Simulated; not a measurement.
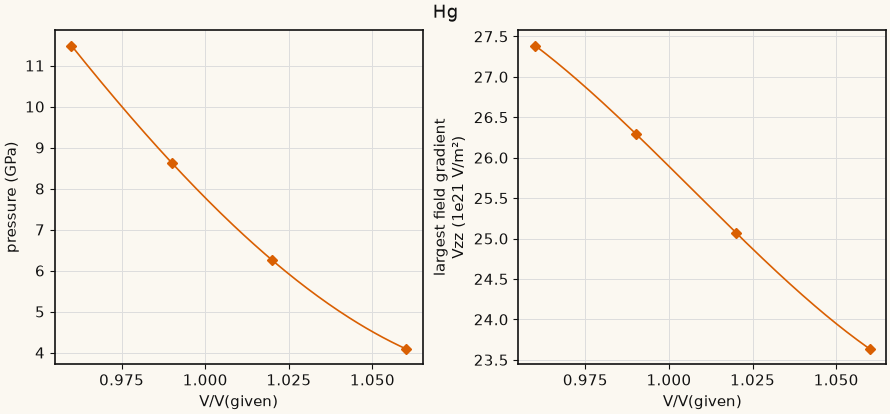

The figure shows the pressure and largest field gradient Vzz against V/V(given) for Hg, space group P6/mmm (No. 191).

Starting cell:
```
CELL_PARAMETERS angstrom
4.54000 0.00000 0.00000
-2.27000 3.93180 0.00000
0.00000 0.00000 3.87000
ATOMIC_POSITIONS crystal
Hg 0.33333 0.66667 0.50000
Hg 0.00000 0.00000 0.00000
Hg 0.66667 0.33333 0.50000
```

Calculation: periodic Kohn-Sham DFT of a crystal at fixed atoms, scaled to the stated factor times the given cell; pressure positive in compression. Level: PBEsol, no spin-orbit coupling.

method frozen-core PAW; relativity scalar; k mesh 8×8×9; occupations Fermi–Dirac; smearing width 0.05 eV; wave cutoff 420 eV; PAW set soft_2.

V(given) is 23.03 Å³/atom.

Q: How does the pressure vary with V/V(given)?

A: It falls from 11.487 GPa at V/V(given) 0.96 to 4.092 GPa at 1.06.

Q: What does the largest field gradient Vzz do across the range?

A: It falls from 27.386 1e21 V/m² at V/V(given) 0.96 to 23.636 1e21 V/m² at 1.06.

Note: PAW files made with PBE; field gradient without spin-orbit coupling on heavy atoms; no gap: field gradients move with the k mesh; no spin-orbit coupling on heavy atoms; the volumes run don't bracket the minimum of the energy, so any equilibrium value is extrapolated; shape and atomic fractions are frozen while scaling, which makes layered, chain and framework solids too stiff.

Cost: 4 timed runs behind this (inputs of 3 atoms) took 7.9 to 11 s of wall time each, on one thread of Arm Neoverse V1. Launch command: `dft run input.yaml --threads 1 --pin off --max-ram 4096MiB --backend cpu --events-out ev --progress --plain --runs-dir out`. The hosts were shared, and the program was a development build.
